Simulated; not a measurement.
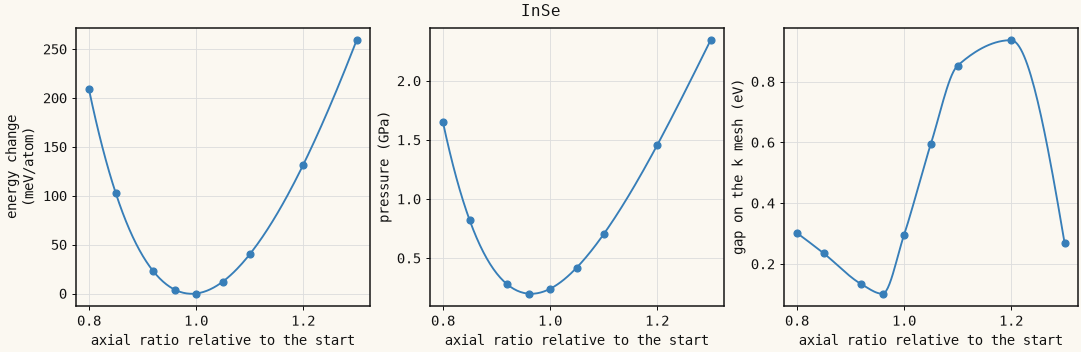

The picture above shows the energy change, pressure and gap on the k mesh against relative axial ratio for InSe, space group R3m (No. 160).

Starting cell:
```yaml
crystal:
  lattice:
    - [2.00000, 1.15470, 8.31667]
    - [-2.00000, 1.15470, 8.31667]
    - [0.00000, -2.30940, 8.31667]
  atoms:
    - { symbol: In, position: [0.00000, 0.00000, 0.00000] }
    - { symbol: In, position: [0.11220, 0.11220, 0.11220] }
    - { symbol: Se, position: [0.61550, 0.61550, 0.61550] }
    - { symbol: Se, position: [0.83000, 0.83000, 0.83000] }
```

Calculation: deformation of a crystal at fixed volume, lengths along the axis scaled against those across it, fractional coordinates fixed, by plane-wave density functional theory with PAW datasets, free energies less that of the undisturbed cell, pressure positive in compression; scalar-relativistic. Level: PBEsol, no spin polarisation.

| setting | value |
| --- | --- |
| wave cutoff | 420 eV |
| k mesh | 12×12×12 |
| occupations | Gaussian |
| smearing width | 0.03 eV |
| k shift | (0, 0, 0) (mesh steps) |
| start | as given |
| path | axial |
| axis direction | (0, 0, 1) (Cartesian unit vector) |

**Where does the curve of the energy change have its lowest point?**

The lowest computed point is at relative axial ratio 1.00 (0 meV/atom).

**What does the pressure do across the range?**

It goes from 1.650 GPa at relative axial ratio 0.80 to 2.344 GPa at 1.30, not monotonically, with a low of 0.199 GPa at 0.96.

Limits of the calculation: reference crystal is not relaxed; the atomic fractions, and in a volume scan the shape, are frozen while scaling, which makes layered, chain and framework solids too stiff.

The computed values:

| axial ratio relative to the start | energy change (meV/atom) | pressure (GPa) | gap on the k mesh (eV) |
| --- | --- | --- | --- |
| 0.80 | 209 | 1.650 | 0.302 |
| 0.85 | 103 | 0.819 | 0.235 |
| 0.92 | 23 | 0.278 | 0.134 |
| 0.96 | 4 | 0.199 | 0.102 |
| 1.00 | 0 | 0.240 | 0.295 |
| 1.05 | 12 | 0.420 | 0.594 |
| 1.10 | 40 | 0.701 | 0.852 |
| 1.20 | 131 | 1.454 | 0.936 |
| 1.30 | 259 | 2.344 | 0.269 |

Time and hardware: 8 of the runs behind this (PBEsol single point; inputs of 4 atoms) took 27 to 33 s of wall time each (median 31 s), on one thread of Intel Xeon 6975P-C (Granite Rapids). Launch command: `dft run input.yaml --threads 1 --pin off --max-ram 2560MiB --backend cpu --events-out ev --progress --plain --runs-dir out`. The hosts were shared, so the times are rough. The program was a development build.
